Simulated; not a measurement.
# Geometry relaxation of NiH₂O₂ (part 1 of 3)

The run: geometry relaxation of NiH₂O₂ (P-3m1, 10 atoms in the cell). Method and program: DFT, PBE, dispersion d3bj, plane waves, PAW, Ueff = 6.2 eV on Ni d, spin-polarised.

The structure derives from an entry of the Crystallography Open Database. The run did not end well.

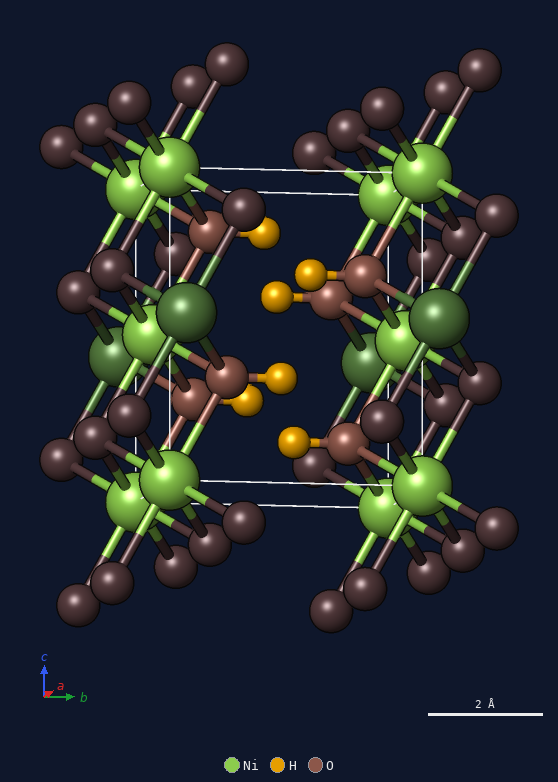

Fig. 1: The starting structure (ball-and-stick view of the cell of the calculation, seen at an oblique angle; neighbours outside the cell are drawn fainter). Near neighbours in the crystal (not all of them lie inside the picture): Ni has 6 O at 2.11 Å; H has 1 O at 0.97 Å; O has 1 H at 0.97 Å and 3 Ni at 2.11 Å.

### Input file
```yaml
crystal:
  lattice:
    - [-3.1981753913, 0.0, 0.0]
    - [0.0, 0.0, -4.5217431942]
    - [-1.0e-10, -5.5394022692, 0.0]
  atoms:
    - { symbol: Ni, position: [0.0, 0.0, 0.0], spin: 1.91 }
    - { symbol: H, position: [0.0, -0.4411949826, -0.3333333333] }
    - { symbol: H, position: [-0.5, -0.5588050174, -0.1666666667] }
    - { symbol: O, position: [0.0, -0.2266461974, -0.3333333333] }
    - { symbol: O, position: [-0.5, -0.7733538026, -0.1666666667] }
    - { symbol: Ni, position: [0.5, 0.0, 0.5], spin: -1.91 }
    - { symbol: H, position: [0.5, -0.4411949826, 0.1666666667] }
    - { symbol: H, position: [0.0, -0.5588050174, 0.3333333333] }
    - { symbol: O, position: [0.5, -0.2266461974, 0.1666666667] }
    - { symbol: O, position: [0.0, -0.7733538026, 0.3333333333] }
basis:
  ecutwfc: 300
  ecutrho_ratio: 4
kpoints:
  mp_grid: { grid: [4, 4, 4] }
hamiltonian:
  xc: pbe
  hubbard: { sites: [{ species: Ni, l: d, u_eff: 6.2 }] }
  dispersion: d3bj
scf:
  occupations: { method: gaussian, width: 0.05 }
  lower_state_search: "off"
output:
  forces: true
  stress: true
  eigenvalues: true
  populations: true
magnetization:
  spin_polarized: true
relax:
  f_tol: 0.01
  max_steps: 30
  cell: { stress_tol: 0.05 }
checkpoint:
  read: start.run
  write: ck
  compress: false
  write_wavefunctions: false
  write_every: 100000
```

Run as:
```bash
dft run input.yaml --threads 2 --pin off --max-ram 5120MiB --backend cpu --events-out ev --progress --plain --runs-dir out
```

### What the program printed
```
Warning: basis.ecutwfc = 300 eV is below the records' recommended 420 eV, and the density's cutoff is lower with it unless basis.ecutrho_ratio is high enough to keep the records' density cutoff: compare with a run at a higher cutoff
Warning: basis.ecutrho_ratio = 4 (ecutrho = 1200 eV) is below the records' recommended 1680 eV
Warning: checkpoint.read: spin seed differs: saved 576ea5d826a8…, current ec3fc51752a6…; the loaded state replaces the seed-built initial guess (but the starting_ns of a DFT+U solve that opens without the state's occupation matrices), so the run may converge into the producing seed's basin, or, where the symmetry group that follows from this deck's starting moments and starting_ns does not hold the saved magnetisation, lose that magnetisation at its first build. Where atoms have moved since the state was saved, this difference can also decide whether moments are moved with them. A self-consistent run of this deck without the state starts from its starting moments and, under a DFT+U term, its starting_ns
Ni: projections on atomic orbitals take those of the free atom [Ne] 3s2 3p6 3d8 4s2, of charge +0.00 (hamiltonian.pseudopotentials.projection_atoms); the dataset's partial waves leave at most 1.6e-6 of an orbital's norm unspanned inside its sphere
H: projections on atomic orbitals take those of the free atom 1s1, of charge +0.00 (hamiltonian.pseudopotentials.projection_atoms); the dataset's partial waves leave at most 1.2e-11 of an orbital's norm unspanned inside its sphere
O: projections on atomic orbitals take those of the free atom [He] 2s2 2p4, of charge +0.00 (hamiltonian.pseudopotentials.projection_atoms); the dataset's partial waves leave at most 1.9e-8 of an orbital's norm unspanned inside its sphere
Engine: dft, x86_64-unknown-linux-gnu
Pseudopotentials: kind: paw
Pseudopotential: Ni, paw, valence charge 18, recommended cutoff 420 eV (normal), Ni.paw
Pseudopotential: H, paw, valence charge 1, recommended cutoff 420 eV (normal), H.paw
Pseudopotential: O, paw, valence charge 6, recommended cutoff 420 eV (normal), O.paw
Functional definition: PBE
  parameter kappa = 0.804
  parameter beta = 0.06672455060314922
  exchange = pbe_x(kappa = kappa, mu = beta*pi^2/3)
  correlation = pbe_c(beta = beta)
Crystal: 10 atoms, lattice volume = 80.107 Å³
Basis set: ecut = 300 eV, 943 PW (Γ), exchange–correlation on 40×54×64 points (8 copies of the dense FFT grid, shifted against one another)
Bands: 44, of which v1, the nominal top of the filled ones, is band 32 counted from 1 (31 counted from 0)
Symmetry: 4 space group operations
Space group: P2/m (ITA 10), of the structure as read, at distance tolerance 4.3e-5 Å
Magnetic group: BNS 10.49 (UNI 56), of the structure as read, at distance tolerance 4.3e-5 Å
k-points: 30 of 64
Non-local potential: Ni, projectors of the file, l = 0: 3, l = 1: 2, l = 2: 3, l = 3: 1
Non-local potential: H, projectors of the file, l = 0: 2, l = 1: 1
Non-local potential: O, projectors of the file, l = 0: 2, l = 1: 2, l = 2: 1
PAW form: soft (Blöchl's): semilocal exchange-correlation on the pseudo side does not see the compensation charge
PAW one-centre angular grid: Ni, 590 points (default); XC on 64 Gauss nodes
PAW one-centre angular grid: H, 110 points (default); XC on 64 Gauss nodes
PAW one-centre angular grid: O, 110 points (default); XC on 64 Gauss nodes
Initial density: read from a saved state, or passed on in memory by an earlier SCF of this step, an earlier step, the calling program or the single point that the run made first
Starting moments: Σ|m| = 3.82 μB on 2 of 10 sites; this step starts from the density that it was given
Initial wavefunctions: pseudopotential atomic-orbital guess
Functional: x = pbe(κ = 0.804, μ = 0.2195149727645171), c = pbe(β = 0.06672455060314922)
the translation (0.5, 0, 0.5) carries every atom to within crystal.symmetry.tolerance of an atom of its element with the starting moment reversed, but both spin channels are solved: the run starts from a saved state that isn't shown to keep it, or this solve from the single point that its walk made first
iter 1 solved again at ethr=9.23e-8 eV; its pass at ethr=3.10e-3 eV (dr2=5.91e-5 eV) is discarded
SCF iter   1: F=—  HF=-14008.026921 eV  |F-HF|=—  |Δ(HF+E_count)|=         —  Δρ=1.05e-5 (↑1.05e-5 ↓1.05e-5)  dr2=4.97e-8  dr2_m=1.17e-8  M=0.000 μB ∫|m|=3.925 μB  β_m=0.30  ethr=9.23e-8  ⟨swp⟩=3.3  Hψ=16045  notcnv=0
preconditioner: auto → Resta (q_TF=auto, 2.628 Å⁻¹)  ε∞=4.5  [insulator: Δε(μ)=3.289 eV  Ē_g=15.407 eV  σ=0.050 eV  W_gap=1.00  n_scr=20 (ndim 8)  ℏωp=28.7 eV  f_vac=0.057  D(μ)=0.00/eV (n_scr^D=0)  ε∞_Penn≈4.5]
spin=Collinear: Resta preconditioning applied to the charge; magnetization (m = ρ↑ − ρ↓) channel mixes plain (no charge-response kernel on spin).
SCF iter   2: F=-14008.026921 eV  HF=-14008.026921 eV  |F-HF|=1.61e-7  |Δ(HF+E_count)|=   1.69e-7  Δρ=8.02e-6 (↑8.02e-6 ↓8.02e-6)  dr2=2.71e-8  dr2_m=9.72e-9  M=0.000 μB ∫|m|=3.925 μB  ethr=7.77e-11  ⟨swp⟩=6.6  Hψ=9977  notcnv=0
WARN: dispersion: an atom stands within reach of a switch of its C6 between two reference coordination numbers of its element: through that C6 alone, e_disp changes by 0.025 eV or more while the distances to its neighbours run over a stretch of 0.05 Å that contains this geometry (sites counted from 0 in the run's list of atoms or, in a supercell that it derives, in that cell's: here a list of 10) — site 0 (Ni): coordination number 3.942 (about 3.31 to 4.58 with every neighbour 0.05 Å farther or nearer), switch near 4.043 between the references 1.794 (weight 0.97) and 6.292 (weight 0.03), e_disp changing by some 0.07 eV; site 5 (Ni): coordination number 3.942 (about 3.31 to 4.58 with every neighbour 0.05 Å farther or nearer), switch near 4.043 between the references 1.794 (weight 0.97) and 6.292 (weight 0.03), e_disp changing by some 0.07 eV; some 0.14 eV in sum. This is how the published method behaves, and the energy and the forces stay consistent. Where you compare this geometry's total energy with another's, compare their components.e_disp too, and, where the geometries are yours to choose, keep both on one side of the switch, which a site's coordination number tells: a relaxation that ends in reach of it can search the other side under relax.adjacent_minimum: search, except where no move that the cell, the constraints and the symmetry allow carries the atom there
SCF 1 converged in 2 iterations: F = -14008.026921 eV  dr2 = 2.71e-8
  greatest PAW one-centre occupation: 1.003 electrons in one spin orbital (limit 2), on the Ni atom at site 0 (counted from 0), in its partial waves of l = 1
relax step   1: F+E_penalty+E_count = -14008.02692091 eV  Δ(F+E_penalty+E_count) = +0.000e0 eV  max|allowed force component| = 1.377e-2 eV/Å  Δτ_max = 0.0000 Å  P = -0.057 GPa  Ω = 80.107 Å³  (2 SCF iters, dr2 threshold 1.00e-7 eV, accepted)
Crystal: 10 atoms, lattice volume = 81.299 Å³
Basis set: ecut = 300 eV, 951 PW (Γ), exchange–correlation on 40×54×64 points (8 copies of the dense FFT grid, shifted against one another)
Initial density: handed on by an earlier stage of this run
Initial wavefunctions: those handed on with the density
the translation (0.5, 0, 0.5) carries every atom to within crystal.symmetry.tolerance of an atom of its element with the starting moment reversed, but both spin channels are solved: the run starts from a saved state that isn't shown to keep it, or this solve from the single point that its walk made first
iter 1 solved again at ethr=2.15e-5 eV; its pass at ethr=3.10e-3 eV (dr2=1.37e-2 eV) is discarded
SCF iter   1: F=—  HF=-14007.748198 eV  |F-HF|=—  |Δ(HF+E_count)|=         —  Δρ=4.18e-3 (↑4.18e-3 ↓4.18e-3)  dr2=1.42e-2  dr2_m=9.28e-4  M=0.000 μB ∫|m|=3.936 μB  β_m=0.30  ethr=2.15e-5  ⟨swp⟩=1.6  Hψ=11328  notcnv=0
preconditioner: auto → Resta (q_TF=auto, 2.622 Å⁻¹)  ε∞=4.4  [insulator: Δε(μ)=3.227 eV  Ē_g=15.361 eV  σ=0.050 eV  W_gap=1.00  n_scr=20 (ndim 8)  ℏωp=28.5 eV  f_vac=0.078  D(μ)=0.00/eV (n_scr^D=0)  ε∞_Penn≈4.4]
spin=Collinear: Resta preconditioning applied to the charge; magnetization (m = ρ↑ − ρ↓) channel mixes plain (no charge-response kernel on spin).
SCF iter   2: F=—  HF=-14007.750358 eV  |F-HF|=—  |Δ(HF+E_count)|=   2.16e-3  Δρ=2.90e-3 (↑2.90e-3 ↓2.90e-3)  dr2=5.70e-3  dr2_m=4.67e-4  M=0.000 μB ∫|m|=3.933 μB  β_m=0.50  ethr=2.15e-5  ⟨swp⟩=2.6  Hψ=3639  notcnv=0
SCF iter   3: F=—  HF=-14007.754212 eV  |F-HF|=—  |Δ(HF+E_count)|=   3.85e-3  Δρ=9.49e-4 (↑9.49e-4 ↓9.49e-4)  dr2=8.00e-4  dr2_m=4.02e-5  M=0.000 μB ∫|m|=3.932 μB  β_m=0.56  ethr=8.91e-6  ⟨swp⟩=1.0  Hψ=2643  notcnv=0
SCF iter   4: F=—  HF=-14007.754867 eV  |F-HF|=—  |Δ(HF+E_count)|=   6.55e-4  Δρ=1.69e-4 (↑1.69e-4 ↓1.69e-4)  dr2=4.40e-5  dr2_m=5.75e-6  M=0.000 μB ∫|m|=3.930 μB  β_m=0.78  ethr=1.25e-6  ⟨swp⟩=2.8  Hψ=4244  notcnv=0
SCF iter   5: F=—  HF=-14007.754937 eV  |F-HF|=—  |Δ(HF+E_count)|=   6.95e-5  Δρ=7.57e-5 (↑7.57e-5 ↓7.57e-5)  dr2=4.83e-6  dr2_m=1.38e-6  M=0.000 μB ∫|m|=3.930 μB  β_m=0.86  ethr=6.87e-8  ⟨swp⟩=2.0  Hψ=4064  notcnv=0
SCF iter   6: F=—  HF=-14007.754947 eV  |F-HF|=—  |Δ(HF+E_count)|=   1.00e-5  Δρ=3.78e-5 (↑3.78e-5 ↓3.78e-5)  dr2=9.38e-7  dr2_m=3.76e-7  M=0.000 μB ∫|m|=3.930 μB  β_m=0.93  ethr=1.56e-9  ⟨swp⟩=6.2  Hψ=11356  notcnv=0
SCF iter   7: F=-14007.754949 eV  HF=-14007.754949 eV  |F-HF|=1.14e-8  |Δ(HF+E_count)|=   2.82e-6  Δρ=1.64e-5 (↑1.63e-5 ↓1.64e-5)  dr2=5.02e-7  dr2_m=4.48e-8  M=0.000 μB ∫|m|=3.930 μB  ethr=1.47e-9  ⟨swp⟩=5.0  Hψ=9929  notcnv=0
WARN: dispersion: an atom stands within reach of a switch of its C6 between two reference coordination numbers of its element: through that C6 alone, e_disp changes by 0.025 eV or more while the distances to its neighbours run over a stretch of 0.05 Å that contains this geometry (sites counted from 0 in the run's list of atoms or, in a supercell that it derives, in that cell's: here a list of 10) — site 0 (Ni): coordination number 3.976 (about 3.34 to 4.61 with every neighbour 0.05 Å farther or nearer), switch near 4.043 between the references 1.794 (weight 0.92) and 6.292 (weight 0.08), e_disp changing by some 0.07 eV; site 5 (Ni): coordination number 3.976 (about 3.34 to 4.61 with every neighbour 0.05 Å farther or nearer), switch near 4.043 between the references 1.794 (weight 0.92) and 6.292 (weight 0.08), e_disp changing by some 0.07 eV; some 0.14 eV in sum. This is how the published method behaves, and the energy and the forces stay consistent. Where you compare this geometry's total energy with another's, compare their components.e_disp too, and, where the geometries are yours to choose, keep both on one side of the switch, which a site's coordination number tells: a relaxation that ends in reach of it can search the other side under relax.adjacent_minimum: search, except where no move that the cell, the constraints and the symmetry allow carries the atom there
SCF 2 converged in 7 iterations: F = -14007.754949 eV  dr2 = 5.02e-7
  greatest PAW one-centre occupation: 1.004 electrons in one spin orbital (limit 2), on the Ni atom at site 0 (counted from 0), in its partial waves of l = 1
relax step   2: F+E_penalty+E_count = -14007.75494938 eV  Δ(F+E_penalty+E_count) = +2.720e-1 eV  max|allowed force component| = 3.814e-1 eV/Å  Δτ_max = 0.0356 Å  P = +1.659 GPa  Ω = 81.299 Å³  energy of the carried Pulay correction = -2.445e-1 eV  (7 SCF iters, dr2 threshold 1.00e-6 eV, rejected (line search))
[... from here on the SCF iterations and repeated set-up lines of each step are left out, up to the last step ...]
SCF 3 converged in 15 iterations: F = -14007.986606 eV  dr2 = 1.31e-11
relax step   3: F+E_penalty+E_count = -14007.98660565 eV  Δ(F+E_penalty+E_count) = +4.032e-2 eV  max|allowed force component| = 2.185e-2 eV/Å  Δτ_max = 0.0059 Å  P = -0.145 GPa  Ω = 80.311 Å³  energy of the carried Pulay correction = -4.207e-2 eV  (15 SCF iters, accepted)
SCF 4 converged in 4 iterations: F = -14007.990269 eV  dr2 = 3.23e-8
relax step   4: F+E_penalty+E_count = -14007.99026886 eV  Δ(F+E_penalty+E_count) = -3.663e-3 eV  max|allowed force component| = 3.070e-2 eV/Å  Δτ_max = 0.0005 Å  P = +0.083 GPa  Ω = 80.294 Å³  energy of the carried Pulay correction = -3.849e-2 eV  (4 SCF iters, dr2 threshold 2.06e-7 eV, accepted)
SCF 5 converged in 6 iterations: F = -14007.995579 eV  dr2 = 5.84e-9
relax step   5: F+E_penalty+E_count = -14007.99557904 eV  Δ(F+E_penalty+E_count) = -5.310e-3 eV  max|allowed force component| = 2.605e-2 eV/Å  Δτ_max = 0.0008 Å  P = +0.162 GPa  Ω = 80.268 Å³  energy of the carried Pulay correction = -3.322e-2 eV  (6 SCF iters, dr2 threshold 5.89e-8 eV, accepted)
SCF 6 converged in 4 iterations: F = -14007.998150 eV  dr2 = 1.62e-8
relax step   6: F+E_penalty+E_count = -14007.99814984 eV  Δ(F+E_penalty+E_count) = -2.571e-3 eV  max|allowed force component| = 1.144e-2 eV/Å  Δτ_max = 0.0006 Å  P = +0.054 GPa  Ω = 80.256 Å³  energy of the carried Pulay correction = -3.067e-2 eV  (4 SCF iters, dr2 threshold 1.30e-7 eV, accepted)
SCF 7 converged in 5 iterations: F = -14007.998126 eV  dr2 = 3.35e-8
relax step   7: F+E_penalty+E_count = -14007.99812597 eV  Δ(F+E_penalty+E_count) = +2.387e-5 eV  max|allowed force component| = 6.112e-3 eV/Å  Δτ_max = 0.0001 Å  P = -0.012 GPa  Ω = 80.256 Å³  energy of the carried Pulay correction = -3.070e-2 eV  (5 SCF iters, dr2 threshold 3.83e-8 eV, accepted)
SCF 8 converged in 4 iterations: F = -14007.998330 eV  dr2 = 1.21e-9
relax step   8: F+E_penalty+E_count = -14007.99832989 eV  Δ(F+E_penalty+E_count) = -2.039e-4 eV  max|allowed force component| = 5.166e-3 eV/Å  Δτ_max = 0.0001 Å  P = -0.043 GPa  Ω = 80.255 Å³  energy of the carried Pulay correction = -3.050e-2 eV  (4 SCF iters, dr2 threshold 1.39e-8 eV, accepted)
SCF 9 converged in 4 iterations: F = -14007.997615 eV  dr2 = 2.46e-9
relax step   9: F+E_penalty+E_count = -14007.99761548 eV  Δ(F+E_penalty+E_count) = +7.144e-4 eV  max|allowed force component| = 3.145e-3 eV/Å  Δτ_max = 0.0002 Å  P = -0.082 GPa  Ω = 80.258 Å³  energy of the carried Pulay correction = -3.121e-2 eV  (4 SCF iters, dr2 threshold 2.37e-8 eV, accepted)
SCF 10 converged in 4 iterations: F = -14007.998832 eV  dr2 = 8.82e-9
relax step  10: F+E_penalty+E_count = -14007.99883182 eV  Δ(F+E_penalty+E_count) = -1.216e-3 eV  max|allowed force component| = 6.886e-3 eV/Å  Δτ_max = 0.0003 Å  P = -0.043 GPa  Ω = 80.252 Å³  energy of the carried Pulay correction = -3.000e-2 eV  (4 SCF iters, dr2 threshold 4.14e-8 eV, accepted)
SCF 11 converged in 5 iterations: F = -14007.997561 eV  dr2 = 4.13e-9
relax step  11: F+E_penalty+E_count = -14007.99756061 eV  Δ(F+E_penalty+E_count) = +1.271e-3 eV  max|allowed force component| = 6.275e-3 eV/Å  Δτ_max = 0.0003 Å  P = -0.029 GPa  Ω = 80.259 Å³  energy of the carried Pulay correction = -3.127e-2 eV  (5 SCF iters, dr2 threshold 1.65e-8 eV, accepted)
SCF 12 converged in 4 iterations: F = -14007.997845 eV  dr2 = 8.95e-10
relax step  12: F+E_penalty+E_count = -14007.99784498 eV  Δ(F+E_penalty+E_count) = -2.844e-4 eV  max|allowed force component| = 3.584e-3 eV/Å  Δτ_max = 0.0000 Å  P = +0.001 GPa  Ω = 80.257 Å³  energy of the carried Pulay correction = -3.099e-2 eV  (4 SCF iters, dr2 threshold 6.44e-9 eV, accepted)
SCF 13 converged in 11 iterations: F = -14007.999885 eV  dr2 = 6.37e-11
relax step  13: F+E_penalty+E_count = -14007.99988477 eV  Δ(F+E_penalty+E_count) = -2.040e-3 eV  max|allowed force component| = 9.047e-3 eV/Å  Δτ_max = 0.0000 Å  P = +0.407 GPa  Ω = 80.257 Å³  stress off target by 8.71e-1 GPa  SCF on the basis re-selected at this cell (its energy is not comparable with the rows above)  (11 SCF iters)
SCF 14 converged in 4 iterations: F = -14007.992365 eV  dr2 = 5.30e-7
relax step  14: F+E_penalty+E_count = -14007.99236516 eV  Δ(F+E_penalty+E_count) = +7.520e-3 eV  max|allowed force component| = 1.322e-2 eV/Å  Δτ_max = 0.0018 Å  P = +0.031 GPa  Ω = 80.288 Å³  energy of the carried Pulay correction = -7.978e-3 eV  (4 SCF iters, dr2 threshold 1.00e-6 eV, accepted)
SCF 15 converged in 6 iterations: F = -14007.991911 eV  dr2 = 4.43e-9
relax step  15: F+E_penalty+E_count = -14007.99191072 eV  Δ(F+E_penalty+E_count) = +4.544e-4 eV  max|allowed force component| = 8.015e-3 eV/Å  Δτ_max = 0.0006 Å  P = +0.035 GPa  Ω = 80.290 Å³  energy of the carried Pulay correction = -8.454e-3 eV  (6 SCF iters, dr2 threshold 3.41e-8 eV, accepted)
SCF 16 converged in 8 iterations: F = -14007.988827 eV  dr2 = 1.07e-9
relax step  16: F+E_penalty+E_count = -14007.98882732 eV  Δ(F+E_penalty+E_count) = +3.083e-3 eV  max|allowed force component| = 1.951e-2 eV/Å  Δτ_max = 0.0014 Å  P = +0.202 GPa  Ω = 80.305 Å³  energy of the carried Pulay correction = -1.153e-2 eV  (8 SCF iters, dr2 threshold 1.20e-8 eV, rejected (line search))
SCF 17 converged in 12 iterations: F = -14007.990566 eV  dr2 = 9.54e-12
```

The run behind this (10 atoms in its input) lasted 69 s of wall time on 2 threads of Intel Xeon 6975P-C (Granite Rapids), with a peak memory of 0.5 GiB. The host was shared, and the program was a development build.
